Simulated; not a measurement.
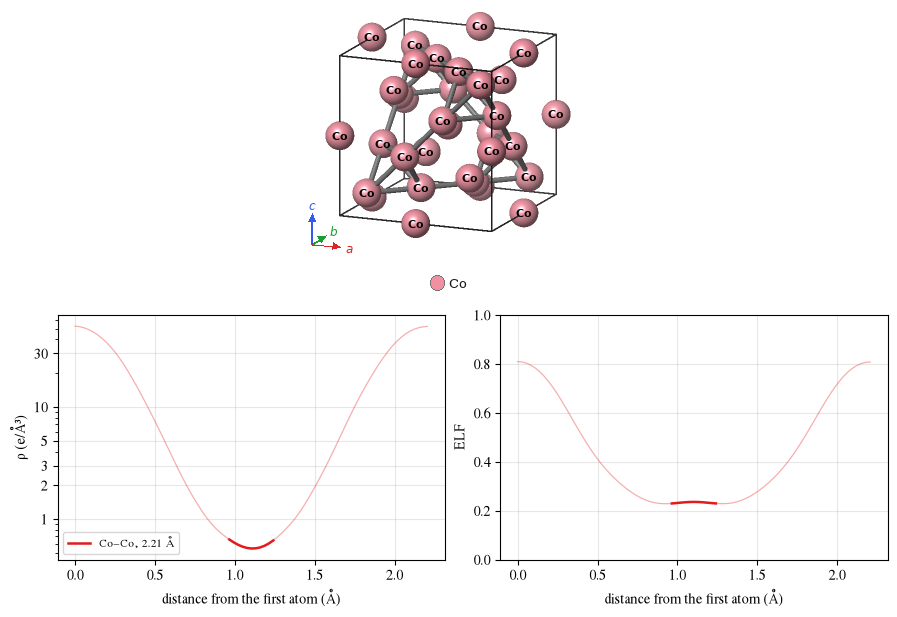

The picture shows: Co. Valence pseudo-density and electron localisation function along straight lines between neighbouring atoms. Thin, pale parts lie inside the atomic spheres. The structure is drawn too.

Space group Fd-3m; a point of a scan over the structure, not its minimum; a cell that goes back to a database of computed crystals (as listed there, or changed since), not necessarily the ambient phase; computed pressure about 32 GPa in this cell; the SCF solution may not be the lowest one; PAW files of the earlier set (soft_1); spin-polarised.

These are results of DFT PBE, scalar-relativistic, plane waves, PAW, not measurements.

Core electrons are frozen (PAW), and the valence fields are smoothed inside the atomic spheres.

Q: What can be read from the curves?

A: Co–Co (2.21 Å): ρ at the midpoint is about 0.55 e/Å³; the ELF is about 0.25 at the midpoint; no localised pair shows between them.

Run time: the PBE single point behind this (6 atoms in its input) took 13 s of wall time on 4 threads of Intel Xeon 6975P-C (Granite Rapids), with a peak memory of 0.92 GiB. The host was shared, and the program was a development build.
